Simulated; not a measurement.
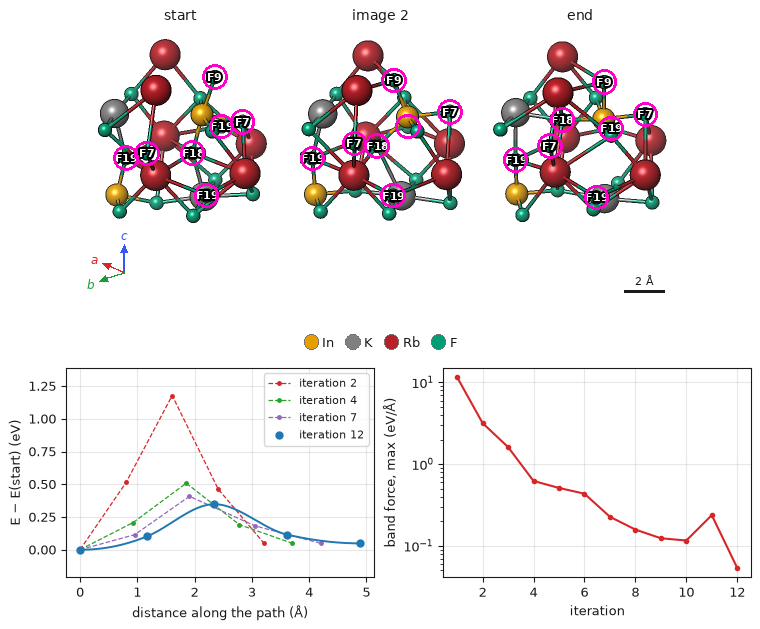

NEB run on a defect cell of composition K₂Rb₄In₂F₁₁ with an F vacancy (19 atoms in the cell). Images are numbered from 0 (start) to 4 (end). The plot follows the band through its iterations. Style: ball-and-stick. Shown: the atoms within 4.9 Å of the middle of the path, from a free direction. The atoms that move most are ringed. Bonds to atoms that aren't drawn are left out.

These are results of DFT, PAW plane waves, PBE, not measurements.

Input file:
```yaml
crystal:
  lattice:
    - [0.0, 6.37521, 0.0]
    - [6.37521, 0.0, 0.0]
    - [6.37521, 6.37521, -9.03573]
  atoms:
    - { symbol: In, position: [-0.01069408, -0.01290022, 0.00930636] }
    - { symbol: K, position: [0.50623986, 0.50224465, -0.0007041] }
    - { symbol: Rb, position: [0.74849469, 0.24814258, 0.24740146] }
    - { symbol: Rb, position: [0.2445815, 0.7463018, 0.25236007] }
    - { symbol: F, position: [0.2626544, 0.81373523, -0.00294768] }
    - { symbol: F, position: [0.74127021, 0.19531352, 0.00281134] }
    - { symbol: F, position: [0.19614848, 0.26584839, -0.00187974] }
    - { symbol: F, position: [0.20829539, 0.21149057, 0.28965677] }
    - { symbol: F, position: [0.78986508, 0.78925615, 0.21140291] }
    - { symbol: In, position: [0.00140936, -0.00271052, 0.49865422] }
    - { symbol: K, position: [0.49869256, 0.50587702, 0.49880059] }
    - { symbol: Rb, position: [0.75268406, 0.25290916, 0.74860832] }
    - { symbol: Rb, position: [0.25766267, 0.75335423, 0.74574915] }
    - { symbol: F, position: [0.25985165, 0.80459679, 0.49952138] }
    - { symbol: F, position: [0.81155306, 0.74413098, 0.49706727] }
    - { symbol: F, position: [0.73161634, 0.19384233, 0.50250924] }
    - { symbol: F, position: [0.19749457, 0.25997944, 0.500093] }
    - { symbol: F, position: [0.21507678, 0.21257527, 0.78442884] }
    - { symbol: F, position: [0.77919909, 0.7836502, 0.71685818] }
kpoints:
  mp_grid: { grid: [3, 3, 2] }
magnetization:
  spin_polarized: false
scf:
  occupations: { method: fermi_dirac, width: 0.1 }
hamiltonian:
  pseudopotentials: { kind: paw }
  xc: pbe
basis:
  ecutwfc: 420
neb:
  images: 3
  relax_end_points: true
  climbing: true
  f_tol: 0.1
  max_iterations: 40
  order_check: false
  final_atoms:
    - { symbol: In, position: [-0.01069408, -0.01290022, 0.00930636] }
    - { symbol: K, position: [0.50623986, 0.50224465, -0.0007041] }
    - { symbol: Rb, position: [0.74849469, 0.24814258, 0.24740146] }
    - { symbol: Rb, position: [0.2445815, 0.7463018, 0.25236007] }
    - { symbol: F, position: [0.2626544, 0.81373523, -0.00294768] }
    - { symbol: F, position: [0.74127021, 0.19531352, 0.00281134] }
    - { symbol: F, position: [0.19614848, 0.26584839, -0.00187974] }
    - { symbol: F, position: [0.20829539, 0.21149057, 0.28965677] }
    - { symbol: F, position: [0.78986508, 0.78925615, 0.21140291] }
    - { symbol: In, position: [0.00140936, -0.00271052, 0.49865422] }
    - { symbol: K, position: [0.49869256, 0.50587702, 0.49880059] }
    - { symbol: Rb, position: [0.75268406, 0.25290916, 0.74860832] }
    - { symbol: Rb, position: [0.25766267, 0.75335423, 0.74574915] }
    - { symbol: F, position: [0.25985165, 0.80459679, 0.49952138] }
    - { symbol: F, position: [0.81155306, 0.74413098, 0.49706727] }
    - { symbol: F, position: [0.73161634, 0.19384233, 0.50250924] }
    - { symbol: F, position: [0.19749457, 0.25997944, 0.500093] }
    - { symbol: F, position: [-0.18635167, -0.2639831, 0.9992505] }
    - { symbol: F, position: [0.77919909, 0.7836502, 0.71685818] }
```

Run as
```bash
dft run input.yaml --threads 4 --pin off --max-ram 8192MiB --backend cpu --events-out ev --progress --plain --runs-dir out
```

> Judge this run.

The run is converged, with reservations. The band converged in 12 iterations. The largest component of the band force went from 12 to 0.054 eV/Å. The climbing image converged on the top of the path. Its curvatures weren't checked. The force threshold of 0.1 eV/Å is loose, so the barrier is approximate. The first iteration put the highest image at 3.52 eV. The highest point, image 2, lies 0.35 eV above the start and 0.30 eV above the end; the end is at +0.05 eV relative to the start.

Limits of the set-up: the cell has an odd number of electrons but was run without spin polarisation; the periodic images lie only 6.4 Å apart, so the values are limited by the cell's size.

Timing: the run behind this (19 atoms in its input) took 12 min (wall time) on 4 threads of Intel Xeon Platinum 8259CL (Skylake/Cascade Lake), with a peak memory of 2 GiB. The host was shared, and the program was a development build.
